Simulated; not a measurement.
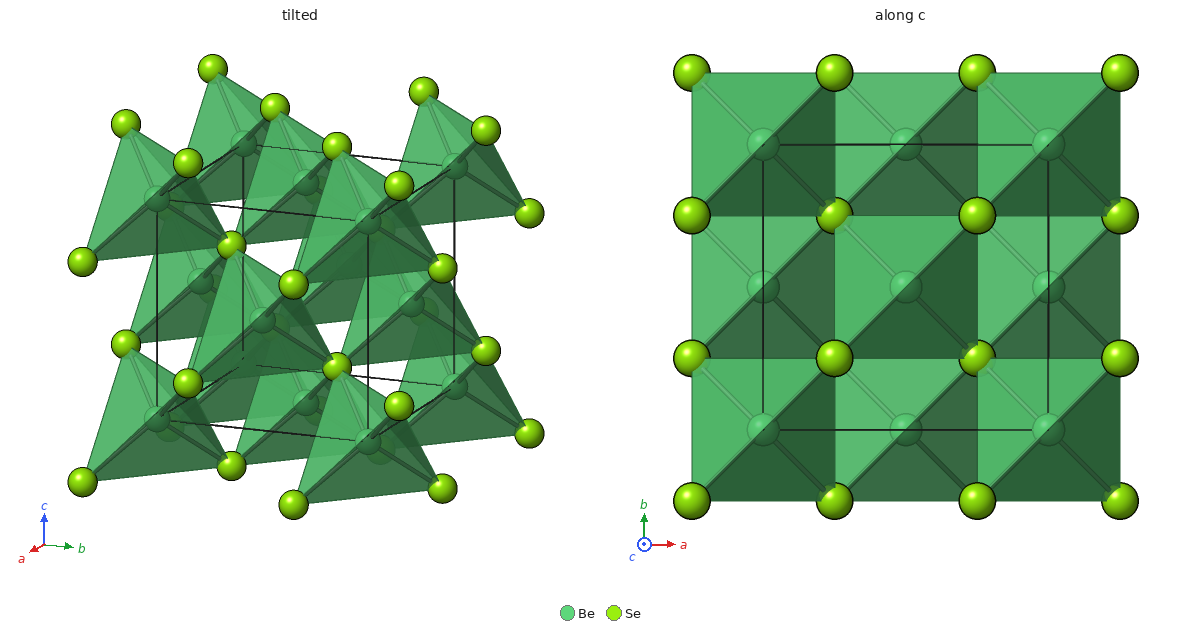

A polyhedral rendering, viewed slightly off an axis and along the c axis. The edges of the conventional unit cell are marked. A few atoms beyond the faces are included.

BeSe, zinc blende (sphalerite type), space group F-43m (No. 216), a = 5.178 Å, b = 5.178 Å, c = 5.178 Å, α = 90.00°, β = 90.00°, γ = 90.00°. It derives from a structure as deposited in the Crystallography Open Database. Earlier steps of the study may have refined or changed the cell and positions. It was run through an electronic-structure code as a DFT input.

This one geometry was computed with an electronic-structure code (DFT, plane waves, PAW) at three levels of theory: HSE06, PBE and PBEsol.

### Which level gives the highest pressure at this volume, and what does that say about its equilibrium volume?

Highest: PBE (0.0 GPa), which points to the largest equilibrium volume. Lowest, with the smallest volume: PBEsol (-2.1 GPa). Levels within 0.5 GPa of each other can't be told apart.

### How does the band gap change with the level of theory?

PBEsol: a gap of 2.53 eV, indirect; PBE: a gap of 2.67 eV, indirect; HSE06: a gap of 3.51 eV, indirect.

### Collect the results in a table.

| level | cutoff (eV) | k-mesh of the run's cell | gap (eV) | pressure (GPa) |
| --- | --- | --- | --- | --- |
| HSE06 | 420 | 6×6×6 | 3.51 | -1.4 |
| PBE | 420 | 8×8×8 | 2.67 | 0.0 |
| PBEsol | 420 | 8×8×8 | 2.53 | -2.1 |

Gaps are taken on the k-mesh, the band path or extra points of each run.

Wall time of the runs with 2 atoms in the input: PBEsol single point, 39 s; PBE single point, 43 s; HSE06 single point, 4.9 min. They ran on one thread of Intel Xeon Platinum 8259CL (Skylake/Cascade Lake). Launch command: `dft run input.yaml --threads 1 --pin off --max-ram 2560MiB --backend cpu --events-out ev --progress --plain --runs-dir out`. The times give a sense of scale, and aren't a controlled comparison. The hosts were shared, and the program was a development build.
